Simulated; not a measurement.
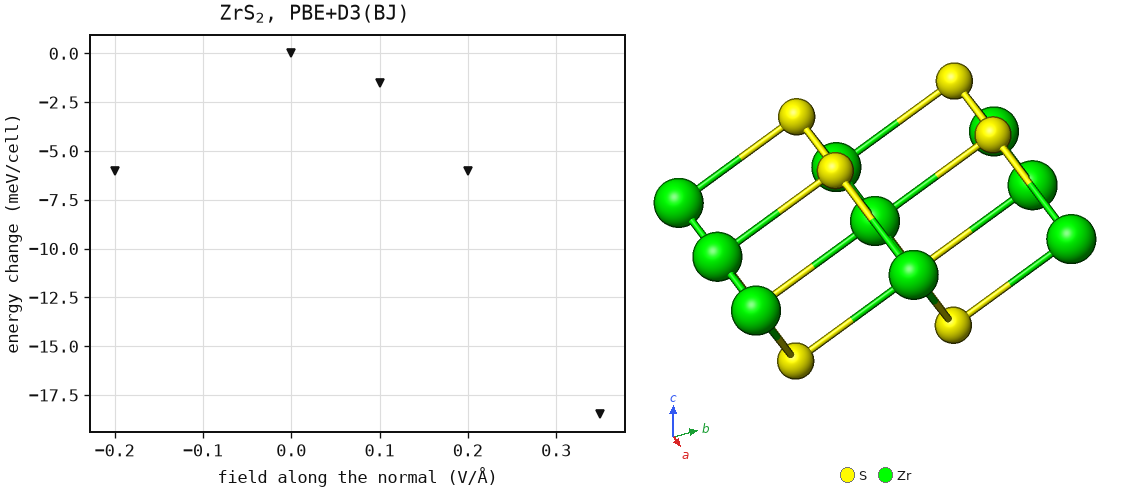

The figure shows the energy change against field along the normal for ZrS₂ (a slab or sheet, periodic in two directions). The slab (repeated in the plane, vacuum cut away) is drawn beside the plot.

The given structure:
```xyz
3
Lattice="3.6482 0.0000 0.0000 -1.8241 3.1594 0.0000 0.0000 0.0000 31.8428" Properties=species:S:1:pos:R:3 pbc="T T T"
S     1.8241    1.0531   14.4626
Zr    0.0000    0.0000   15.9214
S     0.0000    2.1063   17.3802
```

Calculation: a free-standing sheet in an external electric field along +c, atoms held, the sheet is isolated along c, plane waves with PAW datasets, Γ-centred k mesh. Level: PBE with D3(BJ), no spin polarisation.

| setting | value |
| --- | --- |
| wave cutoff | 420 eV |
| k mesh | 12×12×1 |
| occupations | Gaussian |
| smearing width | 0.02 eV |
| cell kind | slab |
| boundary | isolated |

Question: What polarisability and permanent dipole follow from the curve?

Answer: A parabola through the points at small field, E = −pF − αF²/2, gives a polarisability α of 0.3 e·Å²/V per cell and a dipole p of 0.000 e·Å, zero within the fit.

Question: How does the energy change depend on the field?

Answer: Among the computed points it is highest at 0.00 V/Å and falls on both sides, to −6.03 meV/cell at −0.20 V/Å and −18.47 meV/cell at 0.35 V/Å, as the field polarises the system.

Keep in mind: xc potential rough in thin density.

Timing: 4 timed runs behind this (PBE+D3(BJ) single point; inputs of 3 atoms) took 24 to 25 s of wall time each, on one thread of Arm Neoverse V1. Launch command: `dft run input.yaml --threads 1 --pin off --max-ram 2560MiB --backend cpu --events-out ev --progress --plain --runs-dir out`. The hosts were shared with other jobs. The program was a development build.
